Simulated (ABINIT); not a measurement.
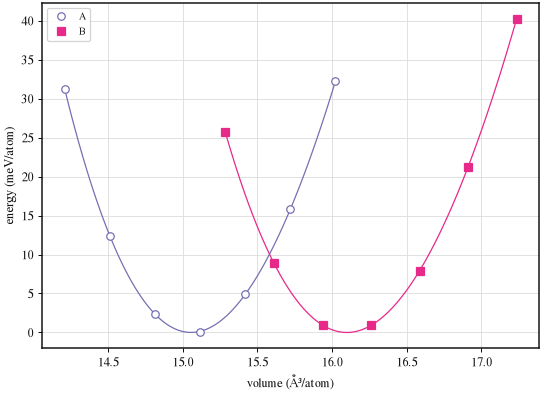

The figure compares two calculations of the energy against volume, each curve from its own zero. The first is for TiPt, space group Pm-3m (No. 221).

The cell holds 2 atoms.

Method: plane-wave DFT, no spin polarisation; energies at scaled volumes of the given cell, shape and fractions fixed, counted from the fit's minimum, third-order Birch-Murnaghan fit (ABINIT 10.8.3). Level: PBE.

- k mesh: 8×8×8
- occupations: Fermi–Dirac
- smearing width: 0.05 eV
- potentials: JTH PAW PBE v2.0
- wave cutoff: 435.4 eV
- program settings: ecut fine grid 870.764 eV

In the second, Pt is replaced by Rh on all its sites, which gives TiRh in the same structure. The second calculation uses k mesh 9×9×9.

### Which of A and B is the second calculation, and what did the change do?

A. The equilibrium volume falls from 16.10 to 15.06 Å³/atom (−6.5 %) and the bulk modulus rises from 182 to 188 GPa (+3.3 %).

For TiPt, limits of the calculation: pressures at fixed basis lie under the slope of the energies; spin-orbit coupling left out, heavy elements.

For TiRh, limits of the calculation: pressures at fixed basis lie under the slope of the energies.

V0 and the bulk modulus come from third-order Birch–Murnaghan fits.

Of two timed runs behind this (PBE equation of state; inputs of 2 atoms), the shorter took 1.8 min of wall time and the longer 2.1 min, on one thread of Arm Neoverse V1 or Intel Xeon 6975P-C (Granite Rapids). Launch command: `abinit run.abi > log 2>&1`. The hosts were shared, so the times are rough.
